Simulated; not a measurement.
**Run report: InCo3SnS2, single-point calculation**

The run: single-point calculation of InCo3SnS2 (7 atoms in the cell). Method and program: DFT PBE, scalar-relativistic, plane waves, PAW, spin-polarised.

The structure derives from a Materials Project entry. It belongs to a series of runs on one base structure; here: structure listed in a database for this formula (R-3m, No. 166). Figures and captions count atoms from 1; the log counts them from 0 in places.

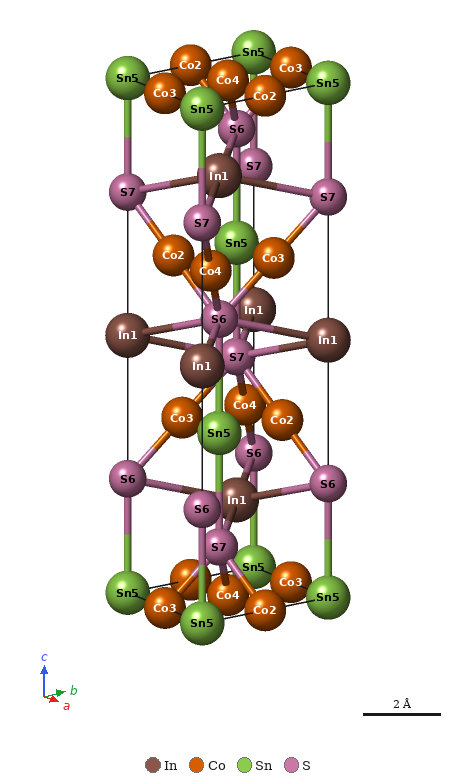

**Figure 1.** The structure (ball-and-stick view of the cell 3 times as large as that of the calculation, set on its symmetry axes, seen slightly off an axis; atoms are numbered from 1 in the order of the input). An atom can appear more than once, as a periodic image.

### The input
```yaml
crystal:
  lattice:
    - [2.6552620592, 1.5330162646, 4.5540399644]
    - [-2.6552620592, 1.5330162646, 4.5540399644]
    - [0.0, -3.0660325293, 4.5540399644]
  atoms:
    - { symbol: In, position: [0.5, 0.5, 0.5] }
    - { symbol: Co, position: [0.0, 0.5, 0.5], spin: 3.0 }
    - { symbol: Co, position: [0.5, 0.5, 0.0], spin: 3.0 }
    - { symbol: Co, position: [0.5, 0.0, 0.5], spin: 3.0 }
    - { symbol: Sn, position: [0.0, 0.0, 0.0] }
    - { symbol: S, position: [0.221443, 0.221443, 0.221443] }
    - { symbol: S, position: [0.778557, 0.778557, 0.778557] }
basis:
  ecutwfc: 420
kpoints:
  mp_grid: { grid: [6, 6, 6] }
hamiltonian:
  xc: pbe
scf:
  occupations: { method: gaussian, width: 0.1 }
  lower_state_search: "off"
output:
  forces: true
  stress: true
  eigenvalues: true
  populations: true
magnetization:
  spin_polarized: true
```

Run as:
```bash
dft run input.yaml --threads 1 --pin off --max-ram 2560MiB --backend cpu --events-out ev --progress --plain --runs-dir out
```

### Output
```
Engine: dft, aarch64-unknown-linux-gnu
Pseudopotentials: kind: paw
Pseudopotential: In, paw, valence charge 13, recommended cutoff 420 eV (normal), In.paw
Pseudopotential: Co, paw, valence charge 17, recommended cutoff 420 eV (normal), Co.paw
Pseudopotential: Sn, paw, valence charge 14, recommended cutoff 420 eV (normal), Sn.paw
Pseudopotential: S, paw, valence charge 6, recommended cutoff 420 eV (normal), S.paw
Functional definition: PBE
  parameter kappa = 0.804
  parameter beta = 0.06672455060314922
  exchange = pbe_x(kappa = kappa, mu = beta*pi^2/3)
  correlation = pbe_c(beta = beta)
Crystal: 7 atoms, lattice volume = 111.225 Å³
Basis set: ecut = 420 eV, 2169 PW (Γ), exchange–correlation on 80×80×80 points (8 copies of the dense FFT grid, shifted against one another)
Bands: 60, of which v1, the nominal top of the filled ones, is band 45 counted from 1 (44 counted from 0)
Symmetry: 12 space group operations
Space group: R-3m (ITA 166), of the structure as read, at distance tolerance 4.8e-5 Å
Magnetic group: BNS 166.97 (UNI 1327), of the structure as read, at distance tolerance 4.8e-5 Å
k-points: 32 of 216
Non-local potential: In, projectors of the file, l = 0: 2, l = 1: 2, l = 2: 2, l = 3: 2
Non-local potential: Co, projectors of the file, l = 0: 3, l = 1: 2, l = 2: 3, l = 3: 1
Non-local potential: Sn, projectors of the file, l = 0: 2, l = 1: 2, l = 2: 2, l = 3: 2
Non-local potential: S, projectors of the file, l = 0: 2, l = 1: 2, l = 2: 2
PAW form: soft (Blöchl's): semilocal exchange-correlation on the pseudo side does not see the compensation charge
PAW one-centre angular grid: In, 590 points (default); XC on 64 Gauss nodes
PAW one-centre angular grid: Co, 590 points (default); XC on 64 Gauss nodes
PAW one-centre angular grid: Sn, 590 points (default); XC on 64 Gauss nodes
PAW one-centre angular grid: S, 110 points (default); XC on 64 Gauss nodes
Initial density: superposition of atomic densities (chi_scale 0.1, normalization cell, long waves kept (reshape's long-wave potential 0.01 eV rms))
Starting moments: Σ|m| = 9 μB on 3 of 7 sites
Initial wavefunctions: pseudopotential atomic-orbital guess
Functional: x = pbe(κ = 0.804, μ = 0.2195149727645171), c = pbe(β = 0.06672455060314922)
SCF iter   1: F=—  HF=-28814.123744 eV  |F-HF|=—  |Δ(HF+E_count)|=         —  Δρ=2.93e-1 (↑4.62e-2 ↓2.93e-1)  dr2=8.44e1  dr2_m=2.67e1  M=2.053 μB ∫|m|=2.591 μB  β_m=0.30  ethr=3.10e-3  ⟨swp⟩=8.0  Hψ=15921  notcnv=0  defer=37
preconditioner: auto → Kerker (q_TF=auto, 2.634 Å⁻¹)  [metal: Δε(μ)=0.021 eV  Ē_g=13.532 eV  σ=0.100 eV  W_gap=0.12  n_scr=26 (ndim 8)  ℏωp=28.6 eV  f_vac=0.000  D(μ)=3.63/eV (n_scr^D=26)]
spin=Collinear: Kerker preconditioning applied to the charge; magnetization (m = ρ↑ − ρ↓) channel mixes plain (no charge-response kernel on spin).
SCF iter   2: F=—  HF=-28807.296496 eV  |F-HF|=—  |Δ(HF+E_count)|=    6.83e0  Δρ=1.50e-1 (↑1.50e-1 ↓5.61e-2)  dr2=7.77e0  dr2_m=9.54e0  M=4.052 μB ∫|m|=5.127 μB  β_m=0.30  ethr=3.10e-3  ⟨swp⟩=3.0  Hψ=8607  notcnv=0  defer=422
Mixer restart at iter 2: flushing history
spin-set hold released at iteration 2 (the charge has settled, or the pull on large starting moments outlasts its swing): the magnetisation degrees of freedom join the quasi-Newton model from the next iteration; the mixer history was flushed
SCF iter   3: F=—  HF=-28806.754201 eV  |F-HF|=—  |Δ(HF+E_count)|=   5.42e-1  Δρ=1.18e-1 (↑8.10e-2 ↓1.18e-1)  dr2=7.51e0  dr2_m=9.80e0  M=2.914 μB ∫|m|=3.939 μB  β_m=0.55  ethr=3.10e-3  ⟨swp⟩=2.5  Hψ=7930  notcnv=0  defer=411
SCF iter   4: F=—  HF=-28806.998286 eV  |F-HF|=—  |Δ(HF+E_count)|=   2.44e-1  Δρ=8.38e-2 (↑8.38e-2 ↓2.47e-2)  dr2=3.18e0  dr2_m=2.47e0  M=2.841 μB ∫|m|=3.863 μB  β_m=0.72  ethr=3.10e-3  ⟨swp⟩=2.5  Hψ=5525  notcnv=0  defer=418
SCF iter   5: F=—  HF=-28807.099467 eV  |F-HF|=—  |Δ(HF+E_count)|=   1.01e-1  Δρ=4.47e-2 (↑4.47e-2 ↓9.90e-3)  dr2=1.54e0  dr2_m=5.29e-1  M=0.789 μB ∫|m|=1.621 μB  β_m=0.86  ethr=3.10e-3  ⟨swp⟩=2.3  Hψ=5653  notcnv=0  defer=416
SCF iter   6: F=—  HF=-28807.213631 eV  |F-HF|=—  |Δ(HF+E_count)|=   1.14e-1  Δρ=2.73e-2 (↑2.73e-2 ↓7.59e-3)  dr2=9.83e-1  dr2_m=1.39e-1  M=0.062 μB ∫|m|=0.545 μB  β_m=0.93  ethr=1.71e-3  ⟨swp⟩=2.1  Hψ=4431  notcnv=0  defer=419
SCF iter   7: F=—  HF=-28807.176336 eV  |F-HF|=—  |Δ(HF+E_count)|=   3.73e-2  Δρ=4.39e-3 (↑3.17e-3 ↓4.39e-3)  dr2=1.23e-2  dr2_m=4.83e-3  M=0.016 μB ∫|m|=0.176 μB  β_m=0.89  ethr=1.09e-3  ⟨swp⟩=2.0  Hψ=4752  notcnv=0  defer=451
SCF iter   8: F=—  HF=-28807.175670 eV  |F-HF|=—  |Δ(HF+E_count)|=   6.65e-4  Δρ=4.79e-3 (↑2.98e-3 ↓4.79e-3)  dr2=4.45e-3  dr2_m=1.48e-2  M=0.017 μB ∫|m|=0.166 μB  β_m=0.94  ethr=1.37e-5  ⟨swp⟩=2.0  Hψ=5050  notcnv=0  defer=452
SCF iter   9: F=—  HF=-28807.180392 eV  |F-HF|=—  |Δ(HF+E_count)|=   4.72e-3  Δρ=1.93e-3 (↑8.30e-4 ↓1.93e-3)  dr2=4.97e-3  dr2_m=6.93e-4  M=-0.002 μB ∫|m|=0.014 μB  β_m=0.85  ethr=4.94e-6  ⟨swp⟩=2.1  Hψ=5535  notcnv=0  defer=452
SCF iter  10: F=—  HF=-28807.180136 eV  |F-HF|=—  |Δ(HF+E_count)|=   2.56e-4  Δρ=7.80e-4 (↑3.81e-4 ↓7.80e-4)  dr2=1.08e-3  dr2_m=7.60e-5  M=-0.000 μB ∫|m|=0.008 μB  β_m=0.93  ethr=4.94e-6  ⟨swp⟩=1.1  Hψ=3393  notcnv=0  defer=452
SCF iter  11: F=—  HF=-28807.180065 eV  |F-HF|=—  |Δ(HF+E_count)|=   7.09e-5  Δρ=2.85e-4 (↑2.85e-4 ↓1.80e-4)  dr2=2.39e-5  dr2_m=4.27e-5  M=-0.000 μB ∫|m|=0.006 μB  β_m=0.89  ethr=1.20e-6  ⟨swp⟩=1.9  Hψ=3756  notcnv=0  defer=452
SCF iter  12: F=—  HF=-28807.180065 eV  |F-HF|=—  |Δ(HF+E_count)|=   2.52e-7  Δρ=8.24e-5 (↑8.24e-5 ↓5.13e-5)  dr2=2.36e-6  dr2_m=3.76e-6  M=0.000 μB ∫|m|=0.003 μB  β_m=0.90  ethr=2.65e-8  ⟨swp⟩=2.0  Hψ=4623  notcnv=0  defer=452
SCF iter  13: F=—  HF=-28807.180067 eV  |F-HF|=—  |Δ(HF+E_count)|=   1.57e-6  Δρ=4.78e-5 (↑2.58e-5 ↓4.78e-5)  dr2=3.86e-6  dr2_m=3.04e-7  M=0.000 μB ∫|m|=0.001 μB  β_m=0.92  ethr=2.62e-9  ⟨swp⟩=2.0  Hψ=6180  notcnv=0  defer=452
SCF iter  14: F=—  HF=-28807.180066 eV  |F-HF|=—  |Δ(HF+E_count)|=   1.65e-7  Δρ=9.53e-6 (↑8.50e-6 ↓9.53e-6)  dr2=1.14e-7  dr2_m=5.16e-8  M=0.000 μB ∫|m|=0.000 μB  β_m=0.96  ethr=2.62e-9  ⟨swp⟩=2.0  Hψ=4139  notcnv=0  defer=452
iter 15 did not close the SCF: its close was put off for a magnetic moment that had not settled (scf_convergence_deferred on its scf_iter line)
SCF iter  15: F=-28807.180066 eV  HF=-28807.180066 eV  |F-HF|=1.26e-8  |Δ(HF+E_count)|=   3.50e-8  Δρ=3.92e-6 (↑3.92e-6 ↓2.50e-6)  dr2=1.63e-8  dr2_m=3.68e-9  M=0.000 μB ∫|m|=0.000 μB  β_m=0.93  ethr=1.11e-10  ⟨swp⟩=11.6  Hψ=16093  notcnv=0
iter 16 did not close the SCF: its close was put off for a magnetic moment that had not settled (scf_convergence_deferred on its scf_iter line)
SCF iter  16: F=-28807.180066 eV  HF=-28807.180066 eV  |F-HF|=3.64e-10  |Δ(HF+E_count)|=   1.26e-9  Δρ=7.72e-7 (↑6.48e-7 ↓7.72e-7)  dr2=7.61e-10  dr2_m=2.77e-10  M=0.000 μB ∫|m|=0.000 μB  β_m=0.97  ethr=1.82e-11  ⟨swp⟩=2.0  Hψ=10362  notcnv=0
SCF iter  17: F=-28807.180066 eV  HF=-28807.180066 eV  |F-HF|=1.42e-10  |Δ(HF+E_count)|=  2.00e-10  Δρ=2.71e-7 (↑2.33e-7 ↓2.71e-7)  dr2=1.67e-10  dr2_m=1.70e-11  M=0.000 μB ∫|m|=0.000 μB  ethr=1.00e-12  ⟨swp⟩=1.0  Hψ=8304  notcnv=0
WARN: the starting moments were not kept: the SCF closed with an absolute magnetisation of 7.6e-6 μB, where they sum to 9 μB in size (3 sites). That is at most 0.1 of that sum. Measured as dr2_m measures the in/out step, that magnetisation stands 1.9e-11 eV from none, at or under the dr2_threshold of 1.0e-7 eV: it is no larger than a step whose dr2_m would equal this threshold. The system may hold no moment; this SCF shows only that its start led to no more than that. To try another start: raise the starting moments (crystal.atoms[].spin, magnetization.per_species, magnetization.initial_magnetization, or on a non-collinear deck that types none of these the spinor_matrix: blocks that start its atoms; where the total moment is fixed, keep their sum and leave initial_magnetization as it is; typed ones take the place of any that the run laid by itself, positive ones on a crystal's lanthanoids without a Hubbard term where scf.initial_density.shell_occupations: [] is typed) or, if the notice of its spin-set hold's release reads "site moments contracting" or "site moments show no strong build", lengthen the hold (scf.mixing.spin_hold: { on: { confirm: 4 } }). Each may lead to a state that holds a moment. A second SCF, from the converged charge density, with the starting moments and any scf.initial_density.shell_occupations laid on it anew, would have followed, and was not run: the deck does not ask for one (magnetization.retry_lost_moments is false, the default). To let it run, set magnetization.retry_lost_moments: true and run the deck again, where that key's refused combinations let it; where memory then withholds it, that run's warning says so.
SCF 1 converged in 17 iterations: F = -28807.180066 eV  dr2 = 1.67e-10
  greatest PAW one-centre occupation: 1.000 electrons in one spin orbital (limit 2), on the Co atom at site 3 (counted from 0), in its partial waves of l = 1
```

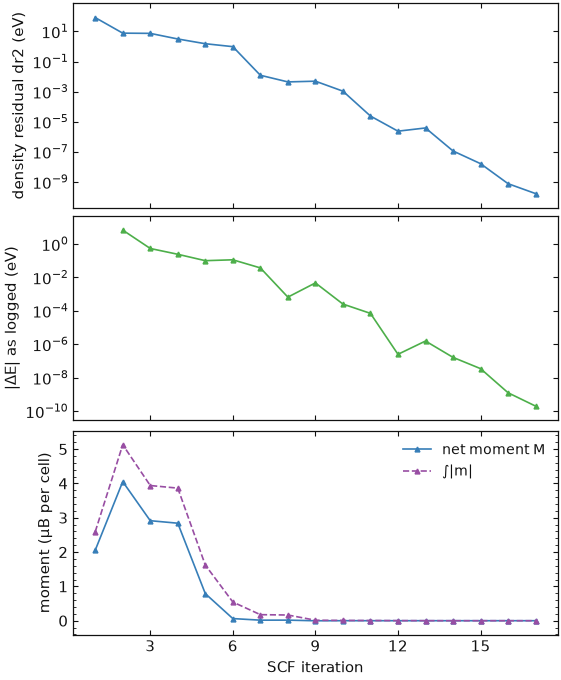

**Figure 2.** Convergence of the self-consistent field: density residual dr2, size of the energy change and magnetic moment against the SCF iteration. The residual falls almost steadily, with no more than small rises. The net moment goes from 2.1 to 0.0 μB per cell, with excursions between 0.0 and 4.1 on the way, and ∫|m| falls to zero.

```
SCF converged after 17 iterations
Magnetization: 0.0000 μB (45.0000 up, 45.0000 down)
Absolute magnetization: 0.0000 μB (∫|ρ↑−ρ↓|, with the PAW one-centre terms)
Spin contamination: 0.0000 ħ² per cell (⟨S²⟩ above its minimum at these occupations)
Per-site moments (μB) at R_I (Å): [(-1.0983250942026923e-7, 1.132307530978865), (-2.449127330250416e-7, 0.8930351260746069), (-2.4491273314374875e-7, 0.8930351260746072), (-2.4491273289837987e-7, 0.8930351260746069), (9.342468386549733e-8, 1.0952955994147178), (1.1346646140570882e-7, 0.8930351260746069), (1.1346646140205279e-7, 0.8930351260746074)]
Free energy (F): -28807.180066 eV
Harris-Foulkes:  -28807.180066 eV  (|F-HF|=1.42e-10)
Internal energy: -28807.178406 eV  (E = F + TS)
E sigma→0 (E₀):  -28807.179236 eV
Entropy (-TS):   -0.001660 eV (-0.237 meV/atom)
Fermi energy:    13.217902 eV
--- Per-component energies (eV) ---
  E_band       = -961.476393
  E_kinetic    = 2012.989553
  E_local      = -14072.458296  (includes V_loc(G=0)·N_el)
  E_nonlocal   = 1764.679867
  E_hartree    = 6235.242718
  E_xc         = -1270.612395
  E_vxc        = -988.333230  (∫ρ·V_xc dr)
  E_paw        = -14045.654171  (= ΣΔE_a)
  E_vpaw       = -2148.841612  (= ΣTr[D̂ρ^β])
  E_aug_tail   = 0.000266  (compensation charges beyond the density's cutoff)
  E_ewald      = -9431.365947
  E_smearing   = -0.001660  (= −TS)
  E_closure    = 0.000000  (closes the sum)
  Σ components = -28807.180066   (vs F -28807.180066, Δ=0.00e0)
--- Forces (eV/Å), atoms counted from 1 ---
  atom   1  In     0.00000000    -0.00000000     0.00000000
  atom   2  Co     0.00000000    -0.00000000     0.00000000
  atom   3  Co    -0.00000000    -0.00000000     0.00000000
  atom   4  Co     0.00000000    -0.00000000    -0.00000000
  atom   5  Sn    -0.00000000    -0.00000000    -0.00000000
  atom   6  S      0.00000000    -0.00000000     0.08423521
  atom   7  S      0.00000000     0.00000000    -0.08423521
  max |Σ_I F_I| component: 9.25e-18 eV/Å
--- Stress (GPa, compression-positive) ---
       -0.541867       0.000000       0.000000
        0.000000      -0.541867       0.000000
        0.000000       0.000000      -0.631162
  P = ⅓ Tr σ = -0.5716 GPa (-5.716 kbar)
--- Band table (eV; the first three rows and the last of 64) ---
  k-point 0 ↑: bands = ["-81.4812", "-81.4689", "-81.4689", "-45.2051", "-45.1273", "-45.1273", "-44.6402", "-44.6402", "-44.6231", "-44.5919", "-44.5735", "-44.5735", "-8.2991", "-8.2193", "-8.2193", "-8.1212", "-8.1212", "-1.6225", "-1.1962", "-1.1962", "-1.1273", "-1.1273", "-1.1044", "0.1082", "5.3261", "7.1231", "7.5571", "7.5571", "8.2357", "8.8945", "9.6068", "9.6068", "10.8258", "10.8258", "11.1522", "11.1522", "11.3065", "11.3196", "11.7092", "11.7092", "12.1500", "12.1500", "12.5206", "12.6428", "12.6428", "13.3770", "13.6318", "13.6318", "13.8198", "14.4232", "17.4620", "17.5550", "17.5550", "17.8650", "17.8650", "21.9594", "23.5912", "23.5912", "23.7107", "23.7107"]
  k-point 1 ↑: bands = ["-81.4805", "-81.4696", "-81.4689", "-45.2003", "-45.1316", "-45.1271", "-44.6398", "-44.6371", "-44.6206", "-44.5946", "-44.5771", "-44.5741", "-8.2978", "-8.2192", "-8.2190", "-8.1201", "-8.1182", "-1.5108", "-1.2157", "-1.1937", "-1.1275", "-1.1274", "-1.1008", "0.0365", "5.2903", "7.1798", "7.2948", "7.5988", "8.1210", "8.8039", "9.2873", "9.6966", "10.6560", "10.7153", "10.9278", "11.1951", "11.2016", "11.6552", "11.7244", "11.8233", "12.2569", "12.3506", "12.5087", "12.6963", "12.7315", "13.4705", "13.6665", "13.7990", "14.5267", "14.7012", "17.0325", "17.2753", "17.2989", "18.5054", "18.5094", "21.2789", "22.6660", "22.7614", "23.5208", "23.9005"]
  k-point 2 ↑: bands = ["-81.4786", "-81.4715", "-81.4689", "-45.1880", "-45.1427", "-45.1267", "-44.6392", "-44.6288", "-44.6133", "-44.6024", "-44.5865", "-44.5751", "-8.2952", "-8.2191", "-8.2184", "-8.1179", "-8.1123", "-1.3573", "-1.1891", "-1.1423", "-1.1278", "-1.1276", "-1.0452", "-0.2033", "5.2537", "6.5260", "7.3453", "7.7620", "8.4643", "8.6236", "8.6708", "9.7196", "10.3486", "10.5403", "10.8475", "10.9947", "11.3541", "11.5254", "11.9773", "12.1113", "12.3300", "12.4580", "12.5544", "12.6572", "12.9933", "13.7058", "13.7597", "14.4586", "14.9236", "15.9054", "16.9175", "16.9205", "16.9884", "19.5803", "19.8855", "20.5384", "21.2371", "21.9136", "22.5385", "22.6654"]
  k-point 31 ↓: bands = ["-81.4813", "-81.4689", "-81.4689", "-45.2051", "-45.1273", "-45.1273", "-44.6402", "-44.6402", "-44.6233", "-44.5919", "-44.5736", "-44.5736", "-8.3000", "-8.2183", "-8.2183", "-8.1212", "-8.1212", "-1.2582", "-1.1854", "-1.1854", "-1.1118", "-1.1118", "-0.7150", "-0.5999", "4.4566", "7.1451", "7.8454", "7.8454", "8.4765", "8.4993", "8.4993", "9.8144", "10.5746", "10.8062", "10.8062", "10.9376", "10.9376", "11.3532", "12.1763", "12.1763", "12.5029", "12.5964", "12.5964", "12.9941", "12.9941", "13.3758", "13.9287", "13.9287", "14.9298", "15.5230", "17.4746", "17.4746", "17.6754", "19.6250", "19.7141", "19.7141", "20.1916", "20.1916", "21.5336", "23.2343"]
--- Löwdin populations: 7 sites ---
  site symbol       q [e]    m [muB]
     0     In     13.2649    -0.0000
     1     Co     16.5765    -0.0000
     2     Co     16.5765    -0.0000
     3     Co     16.5765    -0.0000
     4     Sn     13.9984     0.0000
     5      S      6.1663     0.0000
     6      S      6.1663     0.0000
  spilling = 0.007494 (of n_electrons = 90.000000)
```

### File populations.tsv
```
# site	symbol	l	j	q_up	q_dn
# orbitals = lowdin
# n_electrons = 90.000000
# spilling = 0.007494
0	In	0_5S	-	0.669611	0.669611
0	In	1_5P	-	0.967439	0.967439
0	In	2_4D	-	4.995418	4.995418
1	Co	0_3S	-	0.988931	0.988931
1	Co	0_4S	-	0.273702	0.273702
1	Co	1_3P	-	2.997933	2.997933
1	Co	2_3D	-	4.027699	4.027700
2	Co	0_3S	-	0.988931	0.988931
2	Co	0_4S	-	0.273702	0.273702
2	Co	1_3P	-	2.997933	2.997933
2	Co	2_3D	-	4.027699	4.027700
3	Co	0_3S	-	0.988931	0.988931
3	Co	0_4S	-	0.273702	0.273702
3	Co	1_3P	-	2.997933	2.997933
3	Co	2_3D	-	4.027699	4.027700
4	Sn	0_5S	-	0.783907	0.783907
4	Sn	1_5P	-	1.218203	1.218203
4	Sn	2_4D	-	4.997115	4.997115
5	S	0_3S	-	0.873808	0.873808
5	S	1_3P	-	2.209322	2.209322
6	S	0_3S	-	0.873808	0.873808
6	S	1_3P	-	2.209322	2.209322
```

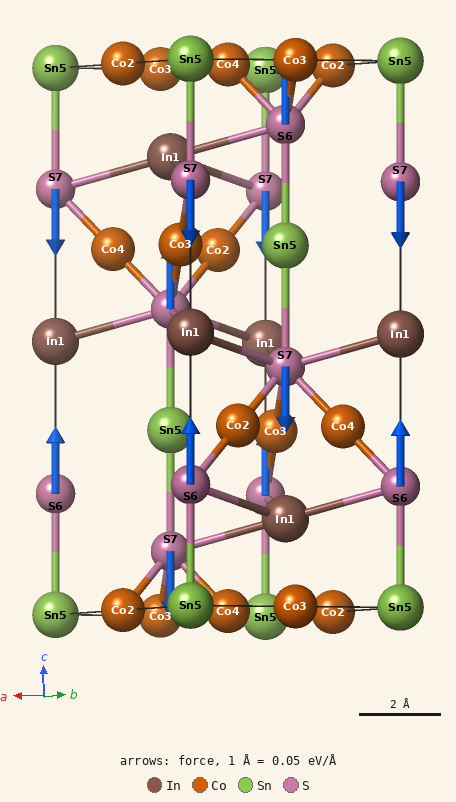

**Figure 3.** Forces on the atoms as blue arrows (ball-and-stick view of the cell 3 times as large as that of the calculation, set on its symmetry axes, seen at an oblique angle; atoms are numbered from 1 in the order of the input). The largest act on S6, S7 (0.08 eV/Å). The geometry is not a stationary point of this energy.

### Summary

```json
{"quantity": "outcome", "value": "converged"}
{"quantity": "space group (tolerance 0.01 Å)", "value": "R-3m (166)"}
{"quantity": "electrons treated", "value": "90"}
{"quantity": "free energy", "value": "−28807.1801 eV"}
{"quantity": "Fermi energy", "value": "13.218 eV"}
{"quantity": "gap on the k-point mesh", "value": "0.22 eV"}
{"quantity": "net moment of the cell", "value": "0.00 μB"}
{"quantity": "integrated absolute moment", "value": "0.00 μB"}
{"quantity": "pressure", "value": "−0.57 GPa"}
{"quantity": "largest force (length of the vector)", "value": "0.084 eV/Å"}
{"quantity": "hardware", "value": "1 thread of Arm Neoverse V2, 24 GiB of memory available, shared host"}
{"quantity": "wall time", "value": "55 s"}
{"quantity": "peak memory", "value": "0.63 GiB"}
```

### Remarks

Warnings of the run: some starting moments were not kept. Semilocal DFT without U tends to delocalise the d electrons of such compounds and to underestimate the gap.
